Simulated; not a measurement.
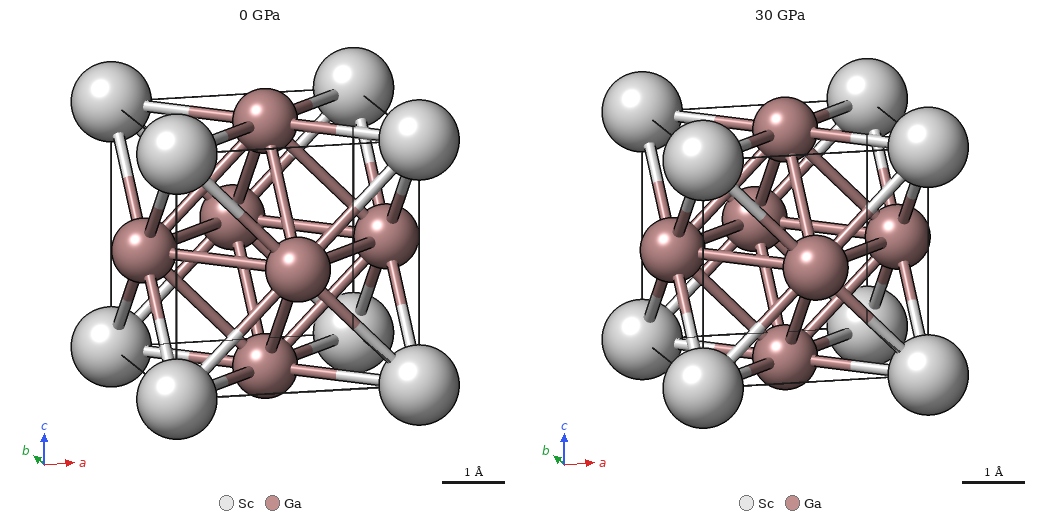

ScGa₃, Cu₃Au (L1₂) type, space group Pm-3m (No. 221), relaxed (cell and atoms) under a series of hydrostatic pressures; the conventional cell is drawn at the lowest and the highest, to one scale (sticks follow a distance rule). The start was a structure as deposited in the Crystallography Open Database.

Alike in all runs: unnamed code; functional r2SCAN; potentials built-in PAW; cutoff 500 eV; k mesh 7 × 7 × 7 on the run's cell of 4 atoms; occupations fermi-dirac, width 0.05 eV; no spin polarisation; no spin-orbit coupling.

| pressure (GPa) | volume (Å³/atom) | a (Å) |
| --- | --- | --- |
| 0.0 | 16.867 | 4.071 |
| 2.0 | 16.468 | 4.039 |
| 5.0 | 15.963 | 3.997 |
| 10.0 | 15.297 | 3.941 |
| 20.0 | ? | ? |
| 30.0 | 13.531 | 3.783 |

Question: Fit a third-order Birch-Murnaghan equation to the rows given and use it to fill in the volume that is left out.

Answer: The fit gives V0 = 16.85 Å³/atom, B0 = 82 GPa and B0′ = 4.7, which puts the volume at 20.0 GPa at 14.28 Å³/atom. The run gave volume 14.279 Å³/atom; a 3.851 Å.

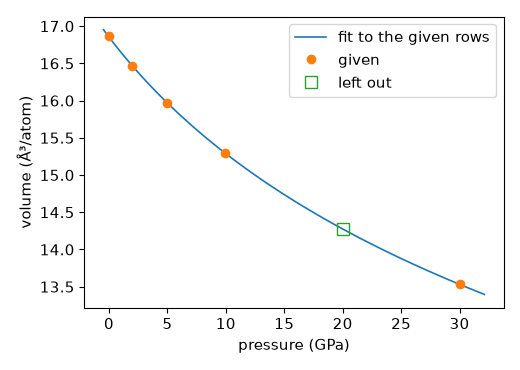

Volume against pressure, with the fit. The structure was kept in its own symmetry, so a change to another phase within this range wouldn't be seen.

Caveat: the plane-wave basis is chosen anew once the cell has moved, so the energies of steps on either side of that aren't comparable; the PAW data sets were made with another functional, which shifts forces and pressure a little.

Run times: 6 timed runs behind this (r2SCAN cell relaxation; inputs of 4 atoms) took 11 to 21 s of wall time each (median 18 s), on 2 threads of Arm Neoverse V2. Launch command: `dft run input.yaml --threads 2 --pin off --max-ram 5632MiB --backend cpu --events-out ev --progress --plain --runs-dir out`. The hosts were shared, so the times are rough. The program was a development build.
